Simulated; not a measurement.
# Single-point calculation, with input and output: MnS (part 2 of 2)

The same run, continued: MnS (F-43m, 4 atoms in the cell); DFT r2SCAN+U, scalar-relativistic, plane waves, PAW, Ueff = 2 eV on Mn atom 1 d; Ueff = 2 eV on Mn atom 3 d, spin-polarised; cutoff 500 eV, 6×6×6 k-mesh, Gaussian smearing of 0.05 eV, collinear spins. The structure derives from an entry of the Crystallography Open Database. It belongs to a series of runs on one base structure; here: random orbitals: harmonics, high filling.

Geometry of the input (Å; fractional positions):
```
0.0000  2.8000  2.8000
2.8000  0.0000  2.8000
5.6000  5.6000  0.0000
Mn 0.0000  0.0000  0.0000
S  0.7500  0.7500  0.3750
Mn -0.0000  0.0000  0.5000
S  0.7500  0.7500  0.8750
```

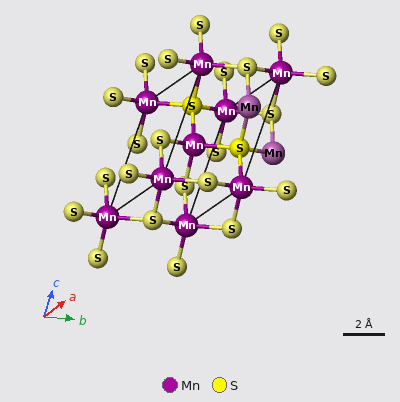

*The structure as given in the input (ball-and-stick view of the reduced cell, seen at an oblique angle; neighbours outside the cell are drawn fainter).*

Output, continued:
```
SCF iter   1: F=—  HF=-9622.132302 eV  |F-HF|=—  |Δ(HF+E_count)|=         —  Δρ=4.25e-2 (↑4.25e-2 ↓4.25e-2)  dr2=4.98e0  dr2_τ=7.62e-2  dr2_m=1.33e-1  M=0.000 μB ∫|m|=9.501 μB  β_m=1.00  ethr=3.10e-3  ⟨swp⟩=5.7  Hψ=4172  notcnv=0  defer=1
preconditioner: auto → Resta (q_TF=auto, 2.413 Å⁻¹)  ε∞=4.9  [insulator: Δε(μ)=1.822 eV  Ē_g=10.212 eV  σ=0.050 eV  W_gap=1.00  n_scr=22 (ndim 8)  ℏωp=20.2 eV  f_vac=0.000  D(μ)=0.00/eV (n_scr^D=0)  ε∞_Penn≈4.9]
spin=Collinear: Resta preconditioning applied to the charge; magnetization (m = ρ↑ − ρ↓) channel mixes plain (no charge-response kernel on spin).
SCF iter   2: F=—  HF=-9623.125629 eV  |F-HF|=—  |Δ(HF+E_count)|=   9.93e-1  Δρ=1.83e-2 (↑1.83e-2 ↓1.83e-2)  dr2=1.10e0  dr2_τ=1.79e-2  dr2_m=3.32e-2  M=0.000 μB ∫|m|=9.577 μB  β_m=1.00  ethr=3.10e-3  ⟨swp⟩=2.9  Hψ=2127  notcnv=0  defer=158  κ⁻¹=1.0e0(r=1)
SCF iter   3: F=—  HF=-9623.109582 eV  |F-HF|=—  |Δ(HF+E_count)|=   1.60e-2  Δρ=7.96e-3 (↑7.96e-3 ↓7.96e-3)  dr2=2.44e-1  dr2_τ=2.67e-3  dr2_m=5.38e-3  M=0.000 μB ∫|m|=9.622 μB  β_m=1.00  ethr=2.63e-3  ⟨swp⟩=2.9  Hψ=2056  notcnv=0  defer=145  κ⁻¹=9.0e-3(r=2)
SCF iter   4: F=—  HF=-9623.203817 eV  |F-HF|=—  |Δ(HF+E_count)|=   9.42e-2  Δρ=3.70e-3 (↑3.70e-3 ↓3.70e-3)  dr2=2.52e-2  dr2_τ=6.18e-4  dr2_m=2.58e-3  M=0.000 μB ∫|m|=9.659 μB  β_m=1.00  ethr=5.82e-4  ⟨swp⟩=2.8  Hψ=1668  notcnv=0  defer=145  κ⁻¹=6.7e-5(r=3)
SCF iter   5: F=—  HF=-9623.234121 eV  |F-HF|=—  |Δ(HF+E_count)|=   3.03e-2  Δρ=3.12e-3 (↑3.12e-3 ↓3.12e-3)  dr2=2.24e-2  dr2_τ=8.95e-5  dr2_m=6.25e-4  M=0.000 μB ∫|m|=9.668 μB  β_m=1.00  ethr=5.99e-5  ⟨swp⟩=2.8  Hψ=1780  notcnv=0  defer=145  κ⁻¹=1.1e-5(r=4)
SCF iter   6: F=—  HF=-9623.227066 eV  |F-HF|=—  |Δ(HF+E_count)|=   7.05e-3  Δρ=1.54e-3 (↑1.54e-3 ↓1.54e-3)  dr2=5.32e-3  dr2_τ=1.27e-4  dr2_m=2.60e-5  M=0.000 μB ∫|m|=9.670 μB  β_m=1.00  ethr=5.34e-5  ⟨swp⟩=2.3  Hψ=2049  notcnv=0  defer=138  κ⁻¹=7.0e-6(r=5)
SCF iter   7: F=—  HF=-9623.227200 eV  |F-HF|=—  |Δ(HF+E_count)|=   1.33e-4  Δρ=4.78e-4 (↑4.78e-4 ↓4.78e-4)  dr2=3.44e-4  dr2_τ=3.12e-5  dr2_m=6.32e-5  M=0.000 μB ∫|m|=9.673 μB  β_m=0.30  ethr=1.27e-5  ⟨swp⟩=2.0  Hψ=1785  notcnv=0  defer=138
Mixer restart at iter 7: flushing history
spin-set hold released at iteration 7 (site moments contracting): the magnetisation degrees of freedom join the quasi-Newton model from the next iteration; the mixer history was flushed
SCF iter   8: F=—  HF=-9623.225803 eV  |F-HF|=—  |Δ(HF+E_count)|=   1.40e-3  Δρ=4.52e-4 (↑4.52e-4 ↓4.52e-4)  dr2=1.65e-4  dr2_τ=7.76e-6  dr2_m=1.08e-4  M=0.000 μB ∫|m|=9.673 μB  β_m=0.30  ethr=8.20e-7  ⟨swp⟩=2.2  Hψ=1467  notcnv=0  defer=134  κ⁻¹=1.0e0(r=1)
SCF iter   9: F=—  HF=-9623.224756 eV  |F-HF|=—  |Δ(HF+E_count)|=   1.05e-3  Δρ=4.32e-4 (↑4.32e-4 ↓4.32e-4)  dr2=3.45e-5  dr2_τ=5.96e-6  dr2_m=1.39e-4  M=0.000 μB ∫|m|=9.672 μB  β_m=0.30  ethr=3.93e-7  ⟨swp⟩=2.0  Hψ=1732  notcnv=0  defer=134  κ⁻¹=6.7e-2(r=2)
SCF iter  10: F=—  HF=-9623.224734 eV  |F-HF|=—  |Δ(HF+E_count)|=   2.24e-5  Δρ=2.78e-4 (↑2.78e-4 ↓2.78e-4)  dr2=5.42e-6  dr2_τ=2.50e-6  dr2_m=6.07e-5  M=0.000 μB ∫|m|=9.672 μB  β_m=0.30  ethr=8.21e-8  ⟨swp⟩=2.0  Hψ=1743  notcnv=0  defer=134  κ⁻¹=4.2e-2(r=3)
SCF iter  11: F=—  HF=-9623.224811 eV  |F-HF|=—  |Δ(HF+E_count)|=   7.77e-5  Δρ=1.79e-5 (↑1.79e-5 ↓1.79e-5)  dr2=5.63e-7  dr2_τ=2.39e-8  dr2_m=4.61e-8  M=0.000 μB ∫|m|=9.672 μB  β_m=0.30  ethr=1.29e-8  ⟨swp⟩=3.4  Hψ=2107  notcnv=0  defer=134  κ⁻¹=9.9e-4(r=4)
SCF iter  12: F=—  HF=-9623.224801 eV  |F-HF|=—  |Δ(HF+E_count)|=   1.08e-5  Δρ=9.93e-6 (↑9.93e-6 ↓9.93e-6)  dr2=1.94e-7  dr2_τ=6.46e-9  dr2_m=1.83e-8  M=0.000 μB ∫|m|=9.672 μB  β_m=0.30  ethr=1.34e-9  ⟨swp⟩=2.1  Hψ=1565  notcnv=0  defer=134  κ⁻¹=9.3e-5(r=5)
SCF iter  13: F=—  HF=-9623.224801 eV  |F-HF|=—  |Δ(HF+E_count)|=   3.26e-8  Δρ=3.91e-6 (↑3.91e-6 ↓3.91e-6)  dr2=4.13e-8  dr2_τ=4.06e-10  dr2_m=3.90e-9  M=0.000 μB ∫|m|=9.672 μB  β_m=0.30  ethr=2.38e-10  ⟨swp⟩=14.0  Hψ=7915  notcnv=0  κ⁻¹=3.8e-7(r=6)
Mixer restart at iter 13: flushing history
SCF iter  14: F=-9623.253775 eV  HF=-9623.224801 eV  |F-HF|=2.90e-2  |Δ(HF+E_count)|=         —  Δρ=3.91e-6 (↑3.91e-6 ↓3.91e-6)  dr2=4.13e-8  dr2_τ=4.06e-10  dr2_m=3.90e-9  M=0.000 μB ∫|m|=9.672 μB  β_m=0.30  ethr=9.83e-11  ⟨swp⟩=1.0  Hψ=890  notcnv=0
SCF iter  15: F=-9623.254256 eV  HF=-9623.239669 eV  |F-HF|=1.46e-2  |Δ(HF+E_count)|=   1.49e-2  Δρ=1.46e-4 (↑1.46e-4 ↓1.46e-4)  dr2=5.32e-5  dr2_τ=4.80e-7  dr2_m=8.19e-6  M=0.000 μB ∫|m|=9.668 μB  β_m=0.30  ethr=9.83e-11  ⟨swp⟩=12.5  Hψ=8377  notcnv=0  κ⁻¹=1.0e0(r=1)
SCF iter  16: F=-9623.254651 eV  HF=-9623.254733 eV  |F-HF|=8.20e-5  |Δ(HF+E_count)|=   1.51e-2  Δρ=3.53e-4 (↑3.53e-4 ↓3.53e-4)  dr2=1.75e-4  dr2_τ=2.09e-6  dr2_m=7.69e-5  M=0.000 μB ∫|m|=9.658 μB  β_m=0.30  ethr=9.83e-11  ⟨swp⟩=5.4  Hψ=2710  notcnv=0  κ⁻¹=1.4e-3(r=2)
SCF iter  17: F=-9623.254732 eV  HF=-9623.254729 eV  |F-HF|=3.24e-6  |Δ(HF+E_count)|=   3.78e-6  Δρ=1.98e-4 (↑1.98e-4 ↓1.98e-4)  dr2=1.49e-5  dr2_τ=6.14e-7  dr2_m=2.65e-5  M=0.000 μB ∫|m|=9.657 μB  β_m=0.30  ethr=9.83e-11  ⟨swp⟩=4.0  Hψ=2605  notcnv=0  κ⁻¹=1.4e-4(r=3)
SCF iter  18: F=-9623.254737 eV  HF=-9623.254736 eV  |F-HF|=1.03e-6  |Δ(HF+E_count)|=   6.59e-6  Δρ=5.42e-5 (↑5.42e-5 ↓5.42e-5)  dr2=2.67e-6  dr2_τ=3.58e-8  dr2_m=1.78e-6  M=0.000 μB ∫|m|=9.657 μB  β_m=0.30  ethr=9.83e-11  ⟨swp⟩=3.2  Hψ=2319  notcnv=0  κ⁻¹=4.0e-5(r=4)
SCF iter  19: F=-9623.254737 eV  HF=-9623.254737 eV  |F-HF|=1.55e-7  |Δ(HF+E_count)|=   1.41e-6  Δρ=1.51e-5 (↑1.51e-5 ↓1.51e-5)  dr2=7.63e-7  dr2_τ=8.98e-9  dr2_m=2.81e-8  M=0.000 μB ∫|m|=9.656 μB  β_m=0.30  ethr=9.83e-11  ⟨swp⟩=3.0  Hψ=1978  notcnv=0  κ⁻¹=6.8e-6(r=5)
SCF iter  20: F=-9623.254738 eV  HF=-9623.254738 eV  |F-HF|=2.24e-8  |Δ(HF+E_count)|=   3.08e-7  Δρ=5.08e-6 (↑5.08e-6 ↓5.08e-6)  dr2=6.36e-8  dr2_τ=1.22e-9  dr2_m=6.72e-9  M=0.000 μB ∫|m|=9.656 μB  ethr=9.83e-11  ⟨swp⟩=8.8  Hψ=6646  notcnv=0
SCF 1 converged in 20 iterations: F = -9623.254738 eV  dr2 = 6.36e-8
  greatest PAW one-centre occupation: 1.005 electrons in one spin orbital (limit 2), on the Mn atom at site 2 (counted from 0), in its partial waves of l = 1
this state was not tested for a lower state beside it, because the mixer in use, unlike msr1, does not test its closes by its own steps (another_mixer; see scf.mixing.algorithm and scf.lower_state_search)
SCF converged after 20 iterations
Magnetization: 0.0000 μB (21.0000 up, 21.0000 down)
Absolute magnetization: 9.6571 μB (∫|ρ↑−ρ↓|, with the PAW one-centre terms)
Spin contamination: 4.9440 ħ² per cell (⟨S²⟩ above its minimum at these occupations)
Per-site moments (μB) at R_I (Å): [(4.307979808367446, 1.0002593413710263), (-0.033642118240697835, 1.0002593413710266), (-4.307979808367446, 1.0002593413710266), (0.03364211824069751, 1.0002593413710263)]
Free energy (F): -9623.254738 eV
Harris-Foulkes:  -9623.254738 eV  (|F-HF|=2.24e-8)
Internal energy: -9623.254738 eV  (E = F + TS)
E sigma→0 (E₀):  -9623.254738 eV
Fermi energy:    7.752305 eV
--- Per-component energies (eV) ---
  E_band       = -769.449264
  E_kinetic    = 809.731175
  E_local      = -5595.208550  (includes V_loc(G=0)·N_el)
  E_nonlocal   = 565.174505
  E_hartree    = 2297.152634
  E_xc         = -397.631530
  E_vxc        = -503.909833  (∫ρ·V_xc dr)
  E_hubbard    = 0.661515  (on-site DFT+U / exact-exchange correction)
  E_vhub       = -9.232310  (the Hubbard potential's part of the band-sum identity)
  E_paw        = -3854.154531  (= ΣΔE_a)
  E_vpaw       = -660.893356  (= ΣTr[D̂ρ^β])
  E_aug_tail   = -0.000007  (compensation charges beyond the density's cutoff)
  E_vtau       = 30.582519  (kinetic-family band-sum trace: ∫τ·v_τ [+ j·A + Jᵃ·Aᵃ] dr)
  E_ewald      = -3448.194329
  E_core_change = -0.785620  (= ΣΔE_core)
  E_smearing   = -0.000000  (= −TS)
  E_closure    = -0.000000  (closes the sum)
  Σ components = -9623.254738   (vs F -9623.254738, Δ=0.00e0)
--- Specified on-site occupations, and those of the state reported ---
  electrons in the specified blocks: 9.9000 specified, 10.5554 found
  site 0 (l=d) ↓: largest change of an orbital's occupation 0.0722; electrons 0.1000 specified, 0.3162 found; spectral distance 0.1138
  site 2 (l=d) ↑: largest change of an orbital's occupation 0.0722; electrons 0.1000 specified, 0.3162 found; spectral distance 0.1138
  site 2 (l=d) ↓: largest change of an orbital's occupation 0.0257; electrons 4.8500 specified, 4.9615 found; spectral distance 0.0503
  site 0 (l=d) ↑: largest change of an orbital's occupation 0.0257; electrons 4.8500 specified, 4.9615 found; spectral distance 0.0503
--- Forces (eV/Å), atoms counted from 1 ---
  atom   1  Mn     0.08130416     0.08130416    -0.08130416
  atom   2  S     -0.08129945    -0.08129945     0.08129945
  atom   3  Mn     0.08130416     0.08130416    -0.08130416
  atom   4  S     -0.08129945    -0.08129945     0.08129945
  max |Σ_I F_I| component: 9.41e-6 eV/Å
--- Stress (GPa, compression-positive) ---
        1.639396      -0.686055       0.686055
       -0.686055       1.639396       0.686055
        0.686055       0.686055       1.639396
  P = ⅓ Tr σ = 1.6394 GPa (16.394 kbar)
--- Band table (eV; the first three rows and the last of 64) ---
  k-point 0 ↑: bands = ["-78.3883", "-72.1178", "-45.8731", "-45.8731", "-45.8592", "-39.6297", "-39.6168", "-39.6168", "-6.9703", "-6.2788", "1.4910", "1.4910", "1.6235", "2.0235", "2.4993", "2.4993", "4.3170", "4.3170", "5.7087", "6.4764", "6.4764", "9.1060", "10.0249", "10.0249", "10.6981", "11.4166", "11.4166", "11.7612", "13.9176", "13.9176", "14.0622", "14.8090"]
  k-point 1 ↑: bands = ["-78.3883", "-72.1178", "-45.8731", "-45.8731", "-45.8592", "-39.6297", "-39.6167", "-39.6167", "-6.9305", "-6.3284", "1.4912", "1.4912", "1.5223", "2.2126", "2.5036", "2.5036", "4.3076", "4.3076", "5.5391", "6.4747", "6.4747", "9.3508", "10.0362", "10.0362", "10.6962", "11.3992", "11.3992", "11.6910", "13.9770", "13.9770", "14.0004", "14.8959"]
  k-point 2 ↑: bands = ["-78.3883", "-72.1178", "-45.8731", "-45.8731", "-45.8592", "-39.6297", "-39.6168", "-39.6168", "-6.8218", "-6.4566", "1.4136", "1.4917", "1.4917", "2.5125", "2.5125", "2.5179", "4.2887", "4.2887", "5.2098", "6.4714", "6.4714", "9.8787", "10.0576", "10.0576", "10.6695", "11.3691", "11.3691", "11.5311", "13.9155", "14.0813", "14.0813", "14.4725"]
  k-point 31 ↓: bands = ["-78.3882", "-72.1176", "-45.8750", "-45.8746", "-45.8589", "-39.6292", "-39.6203", "-39.6193", "-6.2022", "-6.0405", "1.5775", "1.8573", "2.1175", "2.2051", "2.4675", "2.6157", "2.8803", "3.5663", "4.1852", "4.6322", "4.8029", "9.1574", "9.6906", "10.1258", "10.3140", "10.8479", "12.6939", "12.9764", "13.4437", "14.2117", "15.2302", "15.4592"]
Occupation matrices written to [file]
--- Löwdin populations: 4 sites ---
  site symbol       q [e]    m [muB]
     0     Mn     13.8485     4.6829
     1      S      7.0080    -0.0857
     2     Mn     13.8485    -4.6829
     3      S      7.0080     0.0857
  spilling = 0.006834 (of n_electrons = 42.000000)
--- Occupation matrices: 2 shells (run DFT+U table (all-electron-ortho-atomic); ε = 2.50e-3) ---
  Mn0 d_3D: site group Td (-43m); on the run's cell C3v (3m)
  Mn0 d_3D up     Tr n = 4.9615  λ = 0.988 0.991 0.991 0.996 0.996  [xz 0.33 (T2 1.00) T2(1.00)/A1(1.00) | 2× xz 0.33 (T2 1.00) T2(1.00)/E(1.00) | 2× z2 0.50 (E 1.00) E(1.00)/E(1.00)]
  Mn0 d_3D dn     Tr n = 0.3162  λ = 0.031 0.031 0.081 0.081 0.092  [2× z2 0.50 (E 1.00) E(1.00)/E(1.00) | 2× xz 0.33 (T2 1.00) T2(1.00)/E(1.00) | xz 0.33 (T2 1.00) T2(1.00)/A1(1.00)]
  specified occupation → Mn0 d_3D up: matrix, ‖Δ‖_F = 0.0503, Tr Δ = -0.1115, displaced = 0.0558, d_λ = 0.0503; orbital distance = 0.0000
  specified occupation → Mn0 d_3D dn: matrix, ‖Δ‖_F = 0.1138, Tr Δ = -0.2162, displaced = 0.1081, d_λ = 0.1138; orbital distance = 0.0000
  Mn2 d_3D: site group Td (-43m); on the run's cell C3v (3m)
  Mn2 d_3D up     Tr n = 0.3162  λ = 0.031 0.031 0.081 0.081 0.092  [2× z2 0.50 (E 1.00) E(1.00)/E(1.00) | 2× xz 0.33 (T2 1.00) T2(1.00)/E(1.00) | xz 0.33 (T2 1.00) T2(1.00)/A1(1.00)]
  Mn2 d_3D dn     Tr n = 4.9615  λ = 0.988 0.991 0.991 0.996 0.996  [xz 0.33 (T2 1.00) T2(1.00)/A1(1.00) | 2× xz 0.33 (T2 1.00) T2(1.00)/E(1.00) | 2× z2 0.50 (E 1.00) E(1.00)/E(1.00)]
  specified occupation → Mn2 d_3D up: matrix, ‖Δ‖_F = 0.1138, Tr Δ = -0.2162, displaced = 0.1081, d_λ = 0.1138; orbital distance = 0.0000
  specified occupation → Mn2 d_3D dn: matrix, ‖Δ‖_F = 0.0503, Tr Δ = -0.1115, displaced = 0.0558, d_λ = 0.0503; orbital distance = 0.0000
  Tr n, λ and their labels are of the run-group-symmetrised matrices; stabiliser: 12 of 24 elements of G0×{1,Θ} (closed), max defect 3.4e-15 at τ = 5.3e-4
```

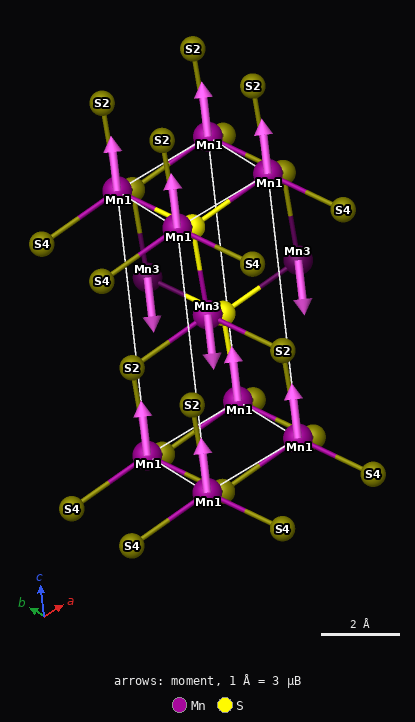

*Magnetic moments of the sites as pink arrows (ball-and-stick view of the reduced cell, seen slightly off an axis; neighbours outside the cell are drawn fainter; atoms are numbered from 1 in the order of the input); small moments hardly show. The run is collinear, so the axis drawn is arbitrary.*

Site moments: Mn1 (4.31 μB); Mn3 (−4.31 μB). They are counted near the atoms and needn't add up to the moment of the cell.

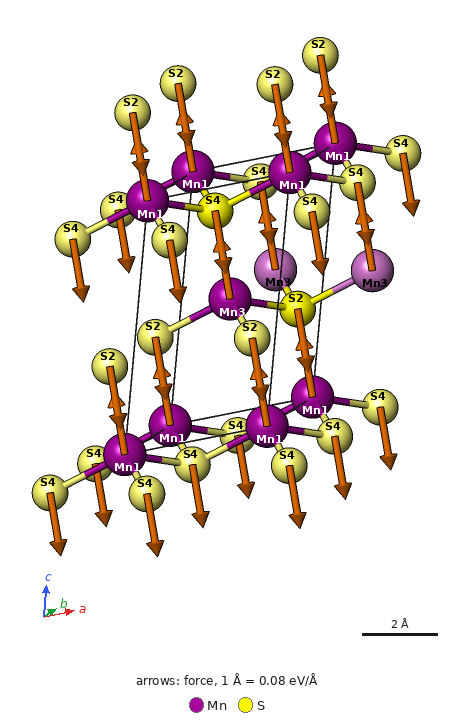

*Forces on the atoms as orange arrows (ball-and-stick view of the reduced cell, seen slightly off an axis; neighbours outside the cell are drawn fainter; atoms are numbered from 1 in the order of the input).*

The largest act on Mn1, Mn3 (0.14 eV/Å); S2, S4 (0.14 eV/Å). The geometry is not a stationary point of this energy.

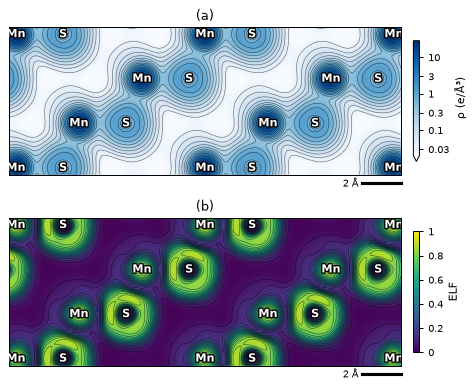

*(a) valence charge density (pseudo); (b) electron localisation function on the (110) plane of the conventional cell of the magnetic structure.*

Atoms in the plane: Mn and S. Mn–S (2.42 Å): ρ at the midpoint is about 0.45 e/Å³; the ELF is about 0.50 at the midpoint. Away from the nuclei the density in this plane falls to 0.02 e/Å³ at its lowest. The strong features right at Mn lie inside the PAW spheres (semicore, d or f shells) and say nothing about bonding. The plotted fields are those of the smooth pseudo-waves, so they aren't physical inside the PAW spheres.

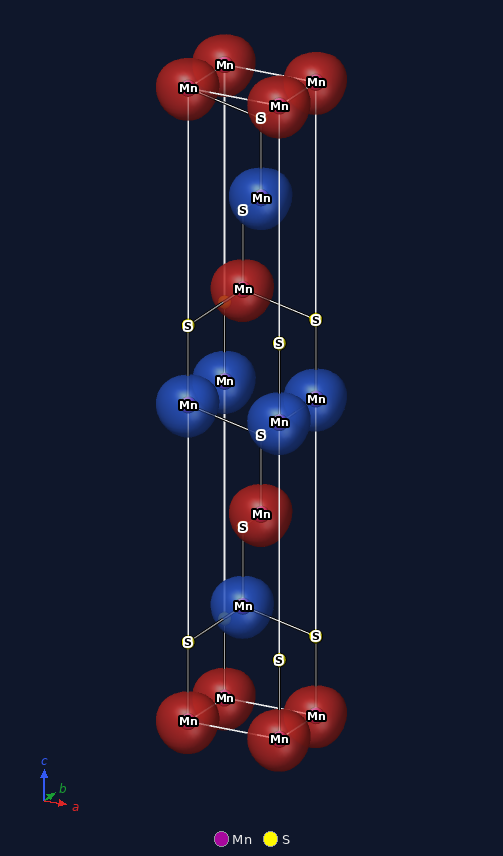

*Isosurfaces of the magnetisation density (up minus down) at +0.2 (red) and −0.2 e/Å³ (blue), seen slightly off an axis. Sticks mark near contacts. The outline is the cell set on symmetry axes of the magnetic structure.*

The cell of the calculation (4 atoms) carries 0.0 μB net.

Timing: the run behind this (4 atoms in its input) took 30 s of wall time on 4 threads of Arm Neoverse N1, with a peak memory of 0.71 GiB. Command: `dft run input.yaml --threads 4 --pin off --max-ram 6144MiB --backend cpu --events-out ev --progress --plain --runs-dir out`. The host was shared, so the time is rough. The program was a development build.
